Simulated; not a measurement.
# What a change does: geometry relaxation on TaN

System: TaN (2 atoms in the cell).
Method of run A: DFT, PBEsol, plane waves, PAW, no spin polarisation.

The structure derives from an entry of the Crystallography Open Database. Text and figures count atoms from 1; the logs count them from 0 in places.

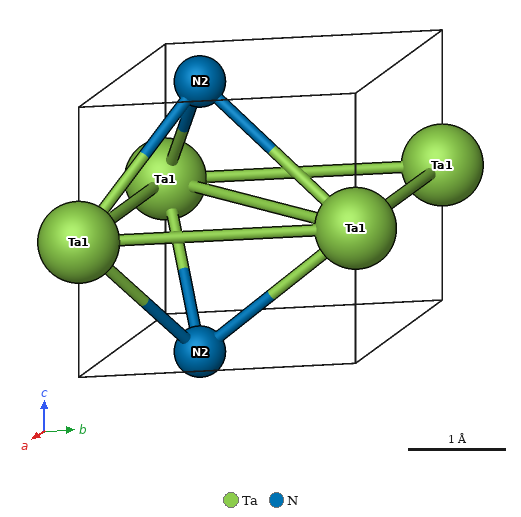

The input geometry (ball-and-stick view of the cell of the calculation, seen slightly off an axis; atoms are numbered from 1 in the order of the input). An atom can appear more than once, as a periodic image. Near neighbours in the periodic cell (some may lie outside the picture): Ta has 6 N at 2.23 Å and 8 Ta at 2.88 to 2.94 Å; N has 6 Ta at 2.23 Å.

Input, run A:
```yaml
crystal:
  lattice:
    - [2.93799999999, 0.0, 0.0]
    - [-1.469, 2.54438263631, 0.0]
    - [0.0, 0.0, 2.883]
  atoms:
    - { symbol: Ta, position: [0.0, 0.0, 0.5] }
    - { symbol: "N", position: [0.666666666667, 0.333333333333, 0.0] }
kpoints:
  mp_grid: { grid: [12, 12, 12] }
scf:
  occupations: { method: fermi_dirac, width: 0.08 }
  n_extra_bands: 16
hamiltonian:
  xc: pbesol
  pseudopotentials: { kind: paw }
relax:
  f_tol: 0.002
  max_steps: 80
  cell: {}
output:
  forces: true
  stress: true
  write_density: true
  write_potential: true
  elf: true
  volumetric_format: npy
```

Command:
```bash
dft run input.yaml --threads 1 --pin off --max-ram 3072MiB --backend cpu --events-out ev --progress --plain --runs-dir out
```

Hardware: 1 thread of Arm Neoverse V2, 24 GiB of memory available, shared host.

Output, shortened to warnings, some set-up lines, iterations and results (run A):
```
Basis set: ecut = 420 eV, 405 PW (Γ), exchange–correlation on 40×40×40 points (8 copies of the dense FFT grid, shifted against one another)
Symmetry: 12 space group operations
k-points: 133 of 1728 (time reversal used)
Initial density: superposition of atomic densities (neutral atoms: chi_scale 0, normalization atom), corrected by the library's trained network
[...]
SCF iter   1: F=—  HF=-10187.653959 eV  |F-HF|=—  |Δ(HF+E_count)|=         —  Δρ=1.71e-2  dr2=6.07e-2  ethr=1.77e-3  ⟨swp⟩=5.7  Hψ=14951  notcnv=0  defer=741
SCF iter   2: F=—  HF=-10187.643138 eV  |F-HF|=—  |Δ(HF+E_count)|=   1.08e-2  Δρ=7.50e-3  dr2=1.26e-2  ethr=3.37e-4  ⟨swp⟩=1.0  Hψ=4391  notcnv=0  defer=828
SCF iter   3: F=—  HF=-10187.640583 eV  |F-HF|=—  |Δ(HF+E_count)|=   2.56e-3  Δρ=5.98e-4  dr2=5.13e-5  ethr=7.01e-5  ⟨swp⟩=1.5  Hψ=2307  notcnv=0  defer=828
SCF iter   4: F=—  HF=-10187.640571 eV  |F-HF|=—  |Δ(HF+E_count)|=   1.19e-5  Δρ=1.14e-4  dr2=3.33e-6  ethr=2.85e-7  ⟨swp⟩=2.0  Hψ=2740  notcnv=0  defer=828
SCF iter   5: F=-10187.640570 eV  HF=-10187.640570 eV  |F-HF|=1.72e-8  |Δ(HF+E_count)|=   8.79e-7  Δρ=1.90e-5  dr2=3.93e-8  ethr=1.85e-8  ⟨swp⟩=2.1  Hψ=2598  notcnv=0  …
[... 50 lines ...]
SCF iter   5: F=-10187.645165 eV  HF=-10187.645165 eV  |F-HF|=1.82e-12  |Δ(HF+E_count)|=  3.64e-12  Δρ=3.27e-9  dr2=5.21e-16  ethr=1.00e-12  ⟨swp⟩=1.0  Hψ=3325  notcnv=0
SCF iter   6: F=-10187.645165 eV  HF=-10187.645165 eV  |F-HF|=3.64e-12  |Δ(HF+E_count)|=  1.82e-12  Δρ=6.17e-10  dr2=3.07e-17  ethr=1.00e-12  ⟨swp⟩=1.0  Hψ=3325  notcnv=0
SCF iter   7: F=-10187.645165 eV  HF=-10187.645165 eV  |F-HF|=5.46e-12  |Δ(HF+E_count)|=  1.82e-12  Δρ=2.48e-10  dr2=3.15e-18  ethr=1.00e-12  ⟨swp⟩=1.0  Hψ=7187  notcnv=0
SCF 7 converged in 7 iterations: F = -10187.645165 eV  dr2 = 3.15e-18
relax step   7: F+E_penalty+E_count = -10187.64516529 eV  Δ(F+E_penalty+E_count) = +1.296e-5 eV  max|allowed force component| = 5.551e-17 eV/Å  Δτ_max = 0.0000 Å  P = -0.001 …
basis re-selected at this cell: Δ(F+E_penalty+E_count) = +1.296e-5 eV, ΔP = -0.001 GPa vs the last step (what re-selecting the basis moved, of the pressure what is left beyond the Pulay correction that the steps carried, after the strain that the cell walked since its last selection, with what the …
SCF converged after 7 iterations
Free energy (F): -10187.645165 eV
Harris-Foulkes:  -10187.645165 eV  (|F-HF|=5.46e-12)
Internal energy: -10187.643676 eV  (E = F + TS)
E sigma→0 (E₀):  -10187.644420 eV
Entropy (-TS):   -0.001490 eV (-0.745 meV/atom)
Fermi energy:    20.398533 eV
--- Per-component energies (eV) ---
  E_band       = -49.156541
  E_kinetic    = 499.967615
  E_local      = -595.467858  (includes V_loc(G=0)·N_el)
  E_nonlocal   = 62.702944
  E_hartree    = 200.440937
  E_xc         = -278.242018
  E_vxc        = -282.106956  (∫ρ·V_xc dr)
  E_paw        = -8395.498377  (= ΣΔE_a)
  E_vpaw       = -135.134338  (= ΣTr[D̂ρ^β])
  E_aug_tail   = 0.000177  (compensation charges beyond the density's cutoff)
  E_ewald      = -1681.788840
  E_core_change = 0.241745  (= ΣΔE_core)
  E_smearing   = -0.001490  (= −TS)
  E_closure    = 0.000000  (closes the sum)
  Σ components = -10187.645165   (vs F -10187.645165, Δ=0.00e0)
--- Forces (eV/Å), atoms counted from 1 ---
  atom   1  Ta     0.00000000     0.00000000     0.00000000
  atom   2  N      0.00000000     0.00000000     0.00000000
  max |Σ_I F_I| component: 1.85e-16 eV/Å
--- Stress (GPa, compression-positive) ---
       -0.001007       0.000000       0.000000
        0.000000      -0.001007       0.000000
        0.000000       0.000000      -0.000653
  P = ⅓ Tr σ = -0.0009 GPa (-0.009 kbar)
--- Relaxed structure (5 steps of the walk, 5 accepted, 2 SCFs on fresh bases) ---
  F+E_penalty+E_count = -10187.64516529 eV   max|allowed force component| = 5.551e-17 eV/Å   (the final SCF, on the basis selected at the relaxed cell)
  cell:  # Å, volume = 21.2554 Å³
    - [2.9238925133313036, 2.872982221064917e-12, 0.0]
    - [-1.4619462566681396, 2.5321651944786026, 0.0]
    - [0.0, 0.0, 2.8708871447052453]
  atoms:
    - { symbol: Ta, position: [3.0814879110195774e-33, 3.7007434154163476e-17, 0.5] }
    - { symbol: N, position: [0.6666666666666667, 0.33333333333333337, 0.0] }
```

The input of run B differs as follows (lines with − go, lines with + come):
```diff
-  n_extra_bands: 16
-  xc: pbesol
+  xc: r2scan
```

How does run B compare with run A?

The total energies belong to different methods, so their difference says nothing on which is more stable or more accurate. The volume per atom goes from 10.63 to 10.77 Å³. The functional changes from PBEsol to r2SCAN. The SCF takes 23 iterations over all geometry steps against 46. The default cutoff goes from 420 to 500 eV with the change.

Output, shortened to warnings, some set-up lines, iterations and results (run B):
```
Basis set: ecut = 500 eV, 551 PW (Γ), exchange–correlation on 96×96×96 points (64 copies of the dense FFT grid, shifted against one another)
Symmetry: 12 space group operations
k-points: 133 of 1728 (time reversal used)
Initial density: superposition of atomic densities (neutral atoms: chi_scale 0, normalization atom), corrected by the library's trained network
[...]
SCF iter   1: F=—  HF=-10331.702595 eV  |F-HF|=—  |Δ(HF+E_count)|=         —  Δρ=1.11e-2  dr2=9.19e-3  dr2_τ=1.21e-1  ethr=1.77e-3  ⟨swp⟩=6.1  Hψ=9372  notcnv=0
SCF iter   2: F=—  HF=-10331.801449 eV  |F-HF|=—  |Δ(HF+E_count)|=   9.89e-2  Δρ=8.57e-3  dr2=8.56e-3  dr2_τ=6.13e-4  ethr=5.10e-5  ⟨swp⟩=2.0  Hψ=4139  notcnv=0
SCF iter   3: F=—  HF=-10331.805365 eV  |F-HF|=—  |Δ(HF+E_count)|=   3.92e-3  Δρ=4.57e-3  dr2=3.39e-3  dr2_τ=4.99e-4  ethr=4.75e-5  ⟨swp⟩=2.0  Hψ=2868  notcnv=0
SCF iter   4: F=—  HF=-10331.805228 eV  |F-HF|=—  |Δ(HF+E_count)|=   1.37e-4  Δρ=2.67e-3  dr2=1.57e-3  dr2_τ=9.98e-5  ethr=1.88e-5  ⟨swp⟩=1.8  Hψ=2119  notcnv=0
SCF iter   5: F=—  HF=-10331.805002 eV  |F-HF|=—  |Δ(HF+E_count)|=   2.26e-4  Δρ=4.77e-4  dr2=4.70e-5  dr2_τ=3.29e-6  ethr=8.70e-6  ⟨swp⟩=2.1  Hψ=2122  notcnv=0
[... 21 lines ...]
SCF iter   2: F=—  HF=-10331.805054 eV  |F-HF|=—  |Δ(HF+E_count)|=   3.64e-7  Δρ=1.95e-6  dr2=3.86e-10  dr2_τ=1.49e-10  ethr=1.86e-12  ⟨swp⟩=3.8  Hψ=4237  notcnv=0
SCF iter   3: F=—  HF=-10331.805054 eV  |F-HF|=—  |Δ(HF+E_count)|=  1.82e-11  Δρ=1.15e-6  dr2=4.18e-11  dr2_τ=4.00e-11  ethr=1.86e-12  ⟨swp⟩=2.1  Hψ=2316  notcnv=0
SCF iter   4: F=-10331.805054 eV  HF=-10331.805054 eV  |F-HF|=1.82e-12  |Δ(HF+E_count)|=  7.82e-11  Δρ=2.52e-7  dr2=2.09e-12  dr2_τ=2.25e-12  ethr=1.00e-12  ⟨swp⟩=7.0  …
SCF 4 converged in 4 iterations: F = -10331.805054 eV  dr2 = 2.09e-12
relax step   4: F+E_penalty+E_count = -10331.80505351 eV  Δ(F+E_penalty+E_count) = +7.259e-6 eV  max|allowed force component| = 1.388e-16 eV/Å  Δτ_max = 0.0000 Å  P = -0.022 …
basis re-selected at this cell: Δ(F+E_penalty+E_count) = +7.259e-6 eV, ΔP = -0.000 GPa vs the last step (what re-selecting the basis moved, of the pressure what is left beyond the Pulay correction that the steps carried, after the strain that the cell walked since its last selection, with what the …
SCF converged after 4 iterations
Free energy (F): -10331.805054 eV
Harris-Foulkes:  -10331.805054 eV  (|F-HF|=1.82e-12)
Internal energy: -10331.803858 eV  (E = F + TS)
E sigma→0 (E₀):  -10331.804456 eV
Entropy (-TS):   -0.001196 eV (-0.598 meV/atom)
Fermi energy:    20.254350 eV
--- Per-component energies (eV) ---
  E_band       = -68.006542
  E_kinetic    = 501.383342
  E_local      = -603.216555  (includes V_loc(G=0)·N_el)
  E_nonlocal   = 59.441206
  E_hartree    = 203.859988
  E_xc         = -265.847012
  E_vxc        = -308.554487  (∫ρ·V_xc dr)
  E_paw        = -8552.171700  (= ΣΔE_a)
  E_vpaw       = -140.606303  (= ΣTr[D̂ρ^β])
  E_aug_tail   = 0.000082  (compensation charges beyond the density's cutoff)
  E_vtau       = 15.826221  (kinetic-family band-sum trace: ∫τ·v_τ [+ j·A + Jᵃ·Aᵃ] dr)
  E_ewald      = -1674.467362
  E_core_change = -0.785845  (= ΣΔE_core)
  E_smearing   = -0.001196  (= −TS)
  E_closure    = 0.000000  (closes the sum)
  Σ components = -10331.805054   (vs F -10331.805054, Δ=0.00e0)
--- Forces (eV/Å), atoms counted from 1 ---
  atom   1  Ta    -0.00000000     0.00000000    -0.00000000
  atom   2  N     -0.00000000     0.00000000    -0.00000000
  max |Σ_I F_I| component: 3.15e-16 eV/Å
--- Stress (GPa, compression-positive) ---
       -0.017909       0.000000       0.000000
        0.000000      -0.017909       0.000000
        0.000000       0.000000      -0.028740
  P = ⅓ Tr σ = -0.0215 GPa (-0.215 kbar)
--- Relaxed structure (3 steps of the walk, 2 accepted, 1 SCFs on fresh bases) ---
  F+E_penalty+E_count = -10331.80505351 eV   max|allowed force component| = 1.388e-16 eV/Å   (the final SCF, on the basis selected at the relaxed cell)
  cell:  # Å, volume = 21.5365 Å³
    - [2.936106569384905, 2.8849834525132648e-12, 0.0]
    - [-1.468053284694951, 2.542742877304263, 0.0]
    - [0.0, 0.0, 2.88470425670726]
  atoms:
    - { symbol: Ta, position: [-3.0814879110195774e-33, 3.7007434154163464e-17, 0.5] }
    - { symbol: N, position: [0.6666666666666667, 0.33333333333333326, 0.0] }
```

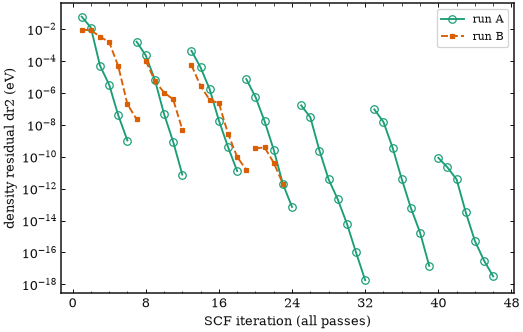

Convergence of the two runs: density residual dr2 against the SCF iteration. A break in a curve parts two SCF passes. Run A takes 46 iterations in all, and run B takes 23.

The two runs side by side:

| quantity | run A | run B |
| --- | --- | --- |
| outcome | converged | converged |
| free energy per atom (eV) | −5093.8226 | −5165.9025 |
| energy per atom, smearing taken to zero (eV) | −5093.8222 | −5165.9022 |
| pressure (GPa) | 0.00 | −0.02 |
| volume per atom (Å³) | 10.63 | 10.77 |
| largest force (eV/Å) | 0.000 | 0.000 |
| SCF iterations | 46 | 23 |
| irreducible k-points | 133 | 133 |
| wall time (shared host) | 34 s | 30 s |

For both runs: Spin–orbit coupling is left out, which matters for Ta.
